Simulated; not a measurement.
Here is a crystal structure:

```
Si
1.0
     6.64723    0.00000    0.00000
     0.00000    6.64723    0.00000
     0.00000    0.00000    6.64723
Si
16
Direct
  0.89930 0.60070 0.39930
  0.10070 0.10070 0.10070
  0.60070 0.39930 0.89930
  0.89930 0.39930 0.10070
  0.60070 0.89930 0.10070
  0.39930 0.39930 0.39930
  0.39930 0.60070 0.10070
  0.60070 0.10070 0.39930
  0.39930 0.10070 0.89930
  0.60070 0.60070 0.60070
  0.10070 0.89930 0.39930
  0.39930 0.89930 0.60070
  0.10070 0.39930 0.60070
  0.89930 0.89930 0.89930
  0.89930 0.10070 0.60070
  0.10070 0.60070 0.89930
```

Interpret the file: composition, symmetry and coordination.

Answer. The element is silicon. The lattice is body-centred cubic and the space group Ia-3 (No. 206). The cell holds 16 atoms. Si is coordinated by four Si in a distorted tetrahedral arrangement at 2.32 to 2.39 Å. The bonds build a three-dimensional framework.

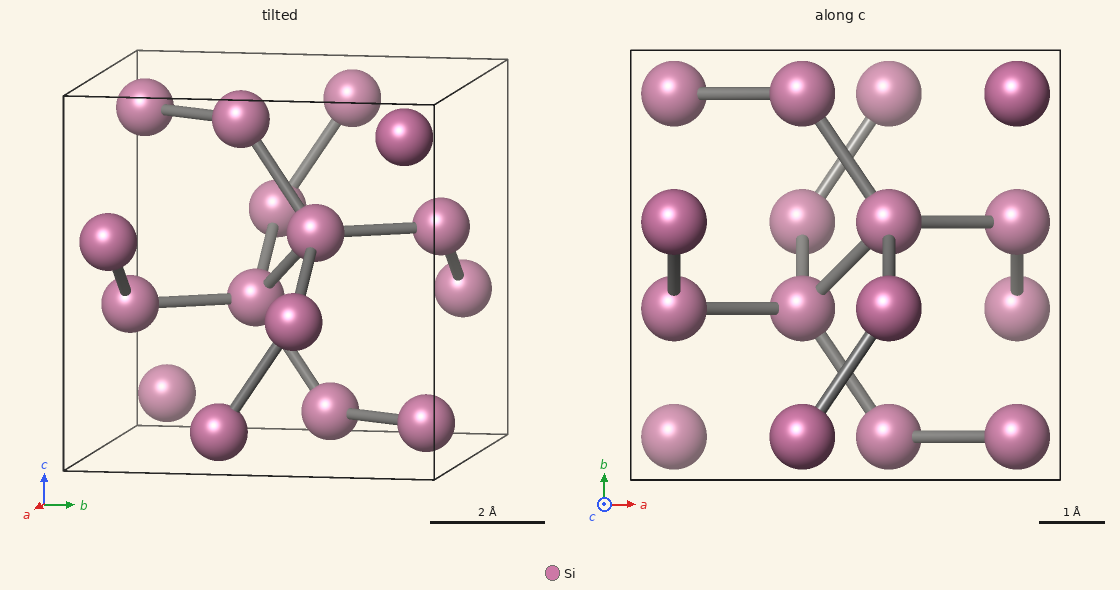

The structure above is drawn in ball-and-stick style and viewed slightly off an axis and along the c axis. Lines trace the edges of the conventional unit cell.

The structure was taken from a structure based on an entry of the Crystallography Open Database. Earlier steps of the study, as a rule a relaxation of our own, may have changed the cell and positions, so they can lie some per cent off the listed ones. It went into a calculation with the program.

The r2SCAN single point behind this (8 atoms in its input) took 1.9 s (wall time) on 4 threads of AMD EPYC 9R45 (Zen 5), with a peak memory of 1 GiB. The command was `dft run input.yaml --threads 4 --pin off --max-ram 10240MiB --backend cpu --events-out ev --progress --plain --runs-dir out`. The host was shared, and the program was a development build.
